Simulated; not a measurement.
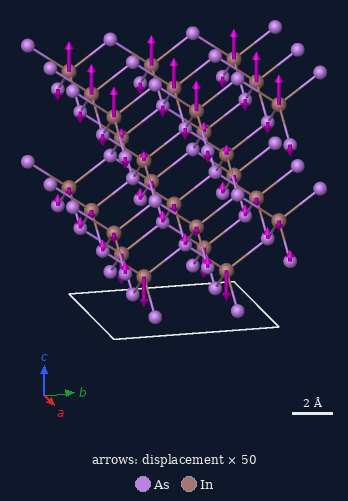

A relaxation of a slab of composition In$_{4}$As$_{5}$ (cut from the F-43m phase). The starting structure is drawn; purple arrows show the displacements, 50 times their true length.

The picture is a ball-and-stick view of the 2 × 2 repeat of the cell, outlined in the plane, without the vacuum, seen slightly off an axis.

Case: (1 0 0) slab, atoms relaxed. The slab is the (1 0 0) face of InAs.

Theory: DFT PBEsol, scalar-relativistic, plane waves, PAW. Set-up: plane-wave cutoff 420 eV; k-point mesh 8 × 8 × 1; occupations gaussian; smearing width 0.1 eV; no spin polarisation; dipole correction; atoms relaxed in a fixed cell; force threshold 0.02 eV/Å; at most 60 steps.

> Atoms of which element are displaced furthest, and by how much?

Indium: up to 0.032 Å, against 0.012 Å for arsenic.

> What happened in the run?

After 2 accepted moves (3 points after the start) the energy has fallen by 11.8 meV per cell of the calculation. The largest force component goes from 0.25 to 0.0063 eV/Å. 1 step only repeated the SCF at the same geometry. The largest moves relative to the structure's centre, 0.032 Å, are those of In atoms. Largest moves by element: In 0.032 Å, As 0.012 Å. The lattice vectors keep their values. Among the contacts that change: As–In 2.636 → 2.662 Å, As–In 2.636 → 2.623 Å. The run took 10 min on 1 thread of AMD EPYC 7R43 64-Core Processor (Zen 3), on a shared host, peak memory 1.1 GiB.
